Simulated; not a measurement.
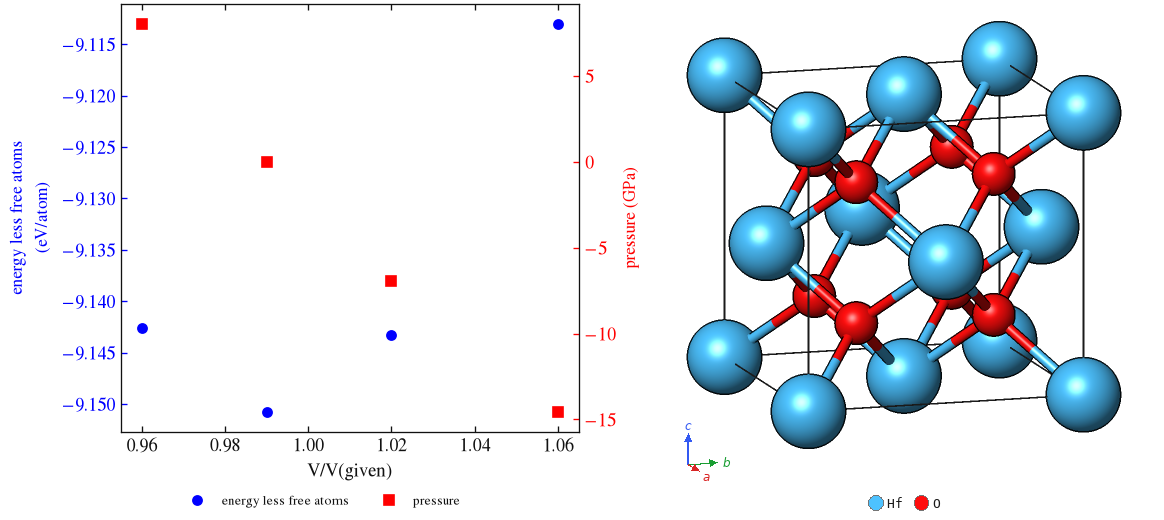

How it was computed, with an electronic-structure code: periodic Kohn-Sham DFT of a crystal at fixed atoms, scaled to the stated factor times the given cell; pressure positive in compression, energy less spherical unpolarised free atoms. Level: PBE.

- method: all-electron LAPW
- relativity: scalar
- k mesh: 9×9×9
- occupations: Fermi–Dirac
- smearing width: 0.01 eV
- basis error target: 1 (meV/atom)
- nucleus: Gaussian

Structure:
```yaml
crystal:
  lattice:
    - [0.00000, 2.55750, 2.55750]
    - [2.55750, 0.00000, 2.55750]
    - [2.55750, 2.55750, 0.00000]
  atoms:
    - { symbol: Hf, position: [0.00000, 0.00000, 0.00000] }
    - { symbol: O, position: [0.25000, 0.25000, 0.25000] }
    - { symbol: O, position: [0.75000, 0.75000, 0.75000] }
```

Figure. Energy less free atoms and pressure against V/V(given) for HfO₂, space group Fm-3m (No. 225). The conventional cell is drawn beside the plot.

V(given) is 11.15 Å³/atom.

The energy less free atoms is −9.1426 eV/atom at V/V(given) 0.96 and −9.1130 eV/atom at 1.06; the lowest computed point is at V/V(given) 0.99 (−9.1508 eV/atom). The pressure falls from 8.0 GPa at V/V(given) 0.96 to −14.6 GPa at 1.06, and changes sign near 0.99.

Note: no spin-orbit coupling on heavy atoms.

Time and hardware: 4 timed runs behind this (inputs of 3 atoms) needed 15 to 17 s of wall time each, on one thread of Intel Xeon Platinum 8488C (Sapphire Rapids). Launch command: `dft run input.yaml --threads 1 --pin off --max-ram 4096MiB --backend cpu --events-out ev --progress --plain --runs-dir out`. The hosts were shared with other jobs. The program was a development build.
